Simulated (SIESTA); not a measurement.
# HgBr: 7 runs along one coordinate

System: HgBr (I4/mmm, 4 atoms in the cell).
Method: Kohn-Sham DFT of a periodic cell, PBEsol, PseudoDojo 0.4 standard, converted to PSML, no spin polarisation (SIESTA 5.4.2).

The 7 runs differ only in the geometry, by an even scaling of the cell at fixed fractional positions. The structure derives from an entry of the Crystallography Open Database.

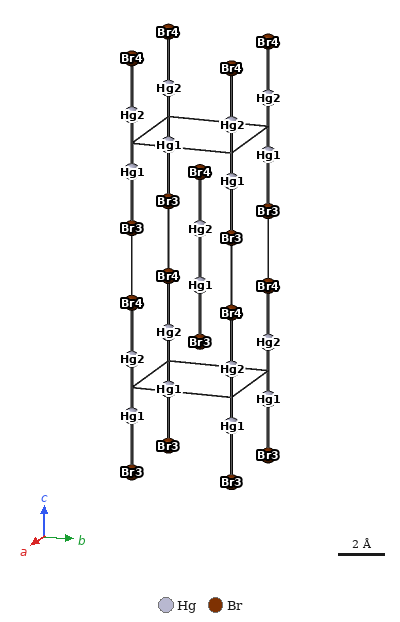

Figure 1. The structure of run 4 (ball-and-stick view of the cell 2 times as large as that of the calculation, set on its symmetry axes, seen slightly off an axis; atoms are numbered from 1 in the order of the input). An atom can appear more than once, as a periodic image.

**Input of run 4**
```
SystemName                      Kuzminite
SystemLabel                     HgBr
NumberOfSpecies                 2
NumberOfAtoms                   4
%block ChemicalSpeciesLabel
  1  80 Hg
  2  35 Br
%endblock ChemicalSpeciesLabel

LatticeConstant                 1.0 Ang
%block LatticeVectors
    -2.3300000000     2.3300000000     5.5600000000
     2.3300000000    -2.3300000000     5.5600000000
     2.3300000000     2.3300000000    -5.5600000000
%endblock LatticeVectors
AtomicCoordinatesFormat         Fractional
%block AtomicCoordinatesAndAtomicSpecies
     0.8840000000     0.8840000000     0.0000000000  1  Hg
     0.1160000000     0.1160000000     0.0000000000  1  Hg
     0.6530000000     0.6530000000     0.0000000000  2  Br
     0.3470000000     0.3470000000     0.0000000000  2  Br
%endblock AtomicCoordinatesAndAtomicSpecies

%block kgrid.MonkhorstPack
    8   0   0  0.0
    0   8   0  0.0
    0   0   8  0.0
%endblock kgrid.MonkhorstPack
XC.Functional                   GGA
XC.Authors                      PBEsol
PAO.BasisSize                   DZP
PAO.EnergyShift                 0.003 Ry
Mesh.Cutoff                     800 Ry
OccupationFunction              FD
ElectronicTemperature           0.05 eV
MaxSCFIterations                120
SCF.MustConverge                false
SCF.Mixer.Method                Pulay
SCF.Mixer.Weight                0.25
SCF.Mixer.History               8
SCF.DM.Tolerance                5.0e-05
SCF.H.Tolerance                 1.0e-03 eV
WriteForces                     true
Charge.Mulliken                 end
%block PAO.Basis
  Hg 5
  n=5 0 2
    2.588 0.000
  n=6 0 2
    5.681 0.000
  n=5 1 2
    3.064 0.000
  n=6 1 1
    5.681
  n=5 2 2
    4.967 0.000
%endblock PAO.Basis
```

Command:
```bash
siesta < HgBr.fdf > HgBr.out 2>&1
```

Run 2 differs from it as follows:
```diff
-    -2.3300000000     2.3300000000     5.5600000000
-     2.3300000000    -2.3300000000     5.5600000000
-     2.3300000000     2.3300000000    -5.5600000000
+    -2.2985096533     2.2985096533     5.4848556533
+     2.2985096533    -2.2985096533     5.4848556533
+     2.2985096533     2.2985096533    -5.4848556533
```

**Results, with one run withheld**

| run | volume per atom (Å³) | free energy per atom, from the lowest run given (meV) | pressure (GPa) | gap on the mesh (eV) |
| --- | --- | --- | --- | --- |
| 1 | 28.374 | 6.29 | 1.99 | 2.16 |
| 2 | 28.977 | ? | ? | ? |
| 3 | 29.581 | 0.00 | −0.20 | 2.09 |
| 4 | 30.185 | 2.47 | −1.09 | 2.06 |
| 5 | 30.788 | 8.10 | −1.87 | 2.02 |
| 6 | 31.392 | 16.52 | −2.57 | 1.99 |
| 7 | 31.996 | 27.40 | −3.18 | 1.96 |

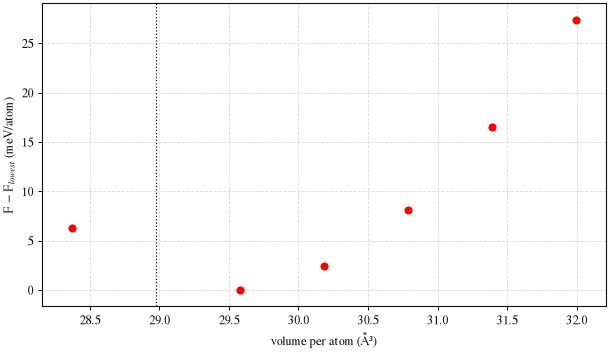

Figure 2. Free energy per atom of the runs given; the dotted line marks run 2.

Fit the runs given and predict run 2.

A cubic polynomial in V^(−2/3) (the Birch–Murnaghan form), fitted to the 6 runs given, misses them by under 0.01 meV per atom. With x = V^(−2/3) − 0.10278 Å⁻², it reads F = 3.7024 − 3639.4 x + 8.6547e+05 x² + 4.8574e+06 x³ (meV per atom). At run 2 it gives 1.12 meV per atom, and the run itself gives 1.04. The slope of the fit gives a pressure −dF/dV of 0.81 GPa there, and the run prints 0.82 GPa. The fit has its minimum at 29.456 Å³ per atom, where V d²F/dV² gives 47.6 GPa. Cell shape and fractional positions are held, so this is the stiffness under even scaling; the relaxed bulk modulus wasn't computed and can be far lower in a crystal of layers, chains or molecules like this one. The gap on the mesh goes, without turning, from 2.16 eV in run 1 to 1.96 eV in run 7; run 2 has 2.13 eV. These are gaps of this functional on this mesh, which can miss the band edges; they aren't the measured gap.

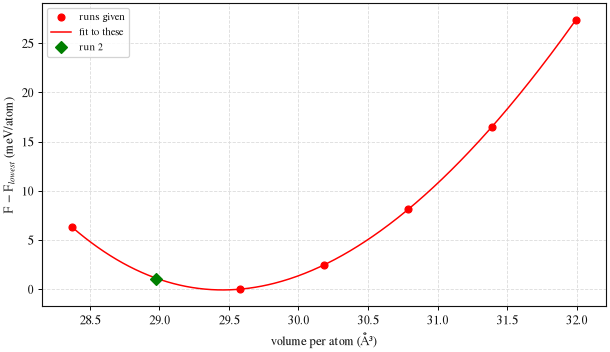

Figure 3. The fit and the withheld run.

**Some lines of the output (run 2)**
```
[...]
outcell: Cell volume (Ang**3)        :    115.9092
stepf: Fermi-Dirac step function
siesta: Etot    =     -9884.013532
siesta: FreeEng =     -9884.013532
        iscf     Eharris(eV)        E_KS(eV)     FreeEng(eV)     dDmax    Ef(eV) dHmax(eV)
siesta: E_KS(eV) =            -9918.0791
siesta: E_KS - E_eggbox =     -9918.0791
siesta: Etot    =     -9918.079101
siesta: FreeEng =     -9918.079101
siesta:         Fermi =      -2.963692
siesta: Cell volume =        115.909187 Ang**3
    Orbital volume contribution        =           2.041947 eV
```

Notes: Points of doubt noted for this run: mulliken charges of long orbitals; valence orbitals made in semicore potential. Spin–orbit coupling is left out, which matters for Hg. With a small basis of atomic orbitals these values can differ much from converged plane-wave results.

Timing: 7 timed runs behind this (PBEsol single point; inputs of 4 atoms) took 31 to 38 s of wall time each (median 34 s), on one thread of Intel Xeon 6975P-C (Granite Rapids). The hosts were shared, so the times are rough.
